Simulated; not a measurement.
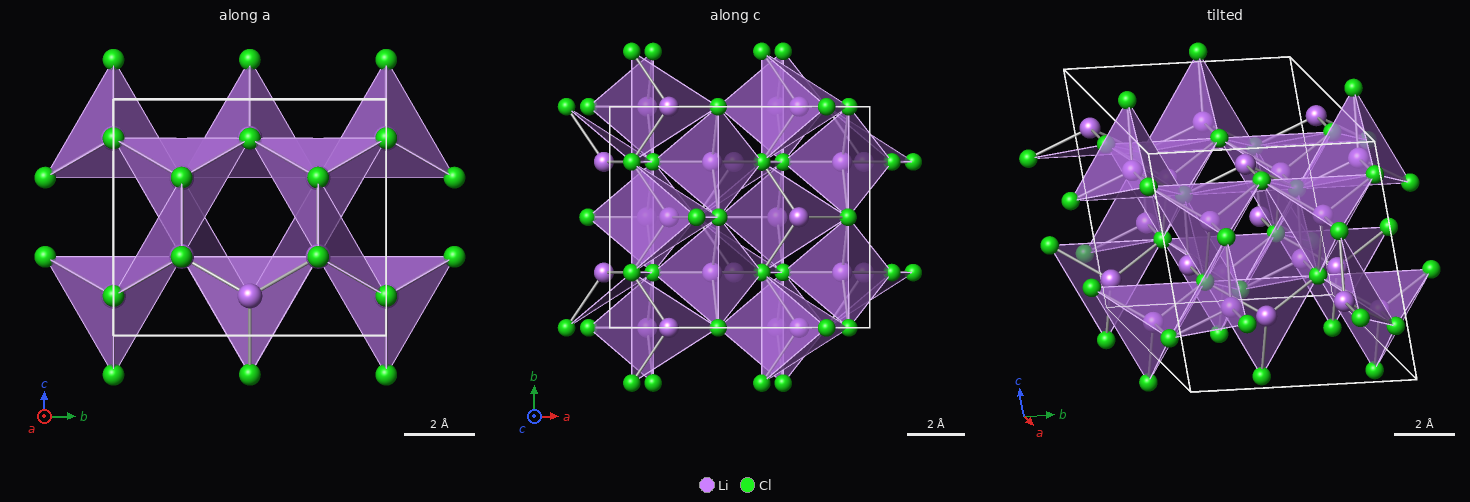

A polyhedral picture of a crystal structure, seen along the a axis, along the c axis and slightly off an axis. The edges of the conventional unit cell are marked. A few atoms beyond the faces are included.

Edges and angles: a = 12.58 Å, b = 7.85 Å, c = 9.26 Å, α = 90.00°, β = 132.77°, γ = 90.00°.

The composition is Li8Cl7.

Question: Identify the Bravais lattice.

Answer: Base-centred monoclinic.

Question: Which atoms are bonded to Cl?

Answer: Four Li in a tetrahedral arrangement at about 2.4 Å.

Question: Is the bonded network molecular, chain-like, layered or three-dimensional?

Answer: The bonds build a three-dimensional framework.

The structure was taken from a structure listed in the Materials Project. Later steps of the study changed the cell or its atoms. The atoms were relaxed in a fixed cell with the program, DFT PBE, scalar-relativistic, plane waves, PAW.

Run time: the PBE relaxation behind this (15 atoms in its input) took 13 s on 4 threads (processor not recorded). Launch command: `dft run input.yaml --threads 4 --pin off --max-ram 9216MiB --backend cpu --events-out ev --progress --plain --runs-dir out`. The program was a development build.
